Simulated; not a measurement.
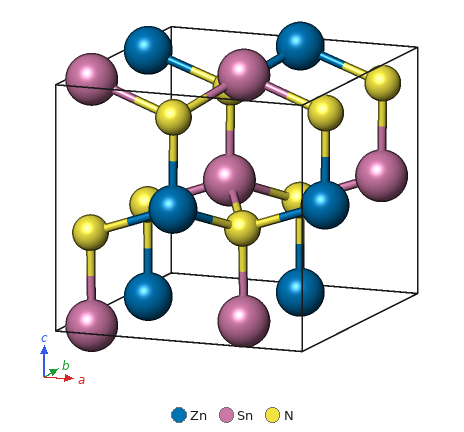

The crystal in a ball-and-stick representation, seen slightly off an axis. Lines trace the edges of the conventional unit cell.

Size of the cell: a = 5.847 Å, b = 6.733 Å, c = 5.528 Å, α = 90.00°, β = 90.00°, γ = 90.00°.

The composition is ZnSnN2.

> Identify the space group.

Pna2_1 (No. 33), with Zn on 4a, Sn on 4a, N on 4a and N on 4a.

> How many neighbours does Sn have, and of what kind?

Four N in a tetrahedral arrangement at about 2.1 Å.

> What kind of network do the bonds form?

The bonds build a three-dimensional framework.

The structure comes from a structure listed in the Materials Project. The cell was then strained or its atoms displaced on purpose. A calculation with the program used it as input.

Time and hardware: the HSE06 single point behind this (16 atoms in its input) took 2 min on one NVIDIA H100 GPU, with 2 threads of AMD EPYC 7R13 (Zen 3). The host was shared, and the program was a development build.
